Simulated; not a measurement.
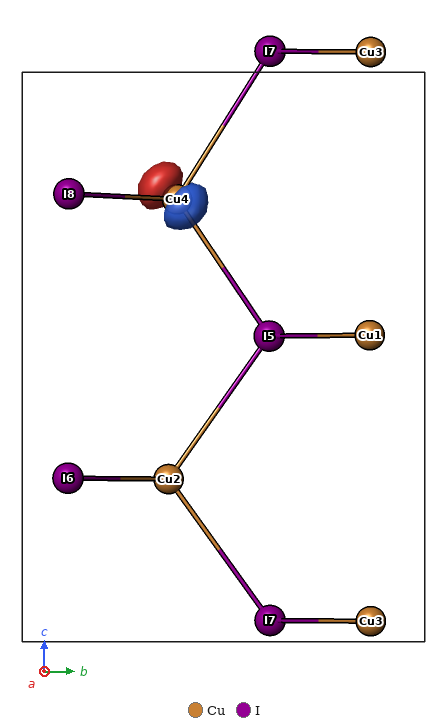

CuI: one atom of the 8-atom cell (and its periodic copies) was moved a little. Density after less density before, blue at +6 and red at −6 e/Å³, seen along the a axis; cell a = 4.25 Å, b = 6.02 Å, c = 8.51 Å, α = 90.00°, β = 90.00°, γ = 90.04°. The lobes lie largely inside the PAW sphere, where the density is a smoothed one.

Space group Pc. The cell comes from a database of computed structures, not from a measurement.

The calculation used DFT PBEsol, scalar-relativistic, plane waves, PAW.

### Find the displaced atom and its direction.

Cu4 moved towards the blue lobe, down and to the right in the picture. In the run the shift was 0.15 Å roughly along [1 2 −1] in the axes of the cell drawn.

### What restoring force does the calculation give for this move?

The force on it changes by 0.56 eV/Å along the move, against it: a stiffness of about 3.7 eV/Å² for this sublattice shift.

Timing: of two timed runs behind this (inputs of 8 atoms), the shorter took 2.6 min of wall time and the longer 2.7 min, on 2 threads of Arm Neoverse N1. The hosts were shared with other jobs. The program was a development build.
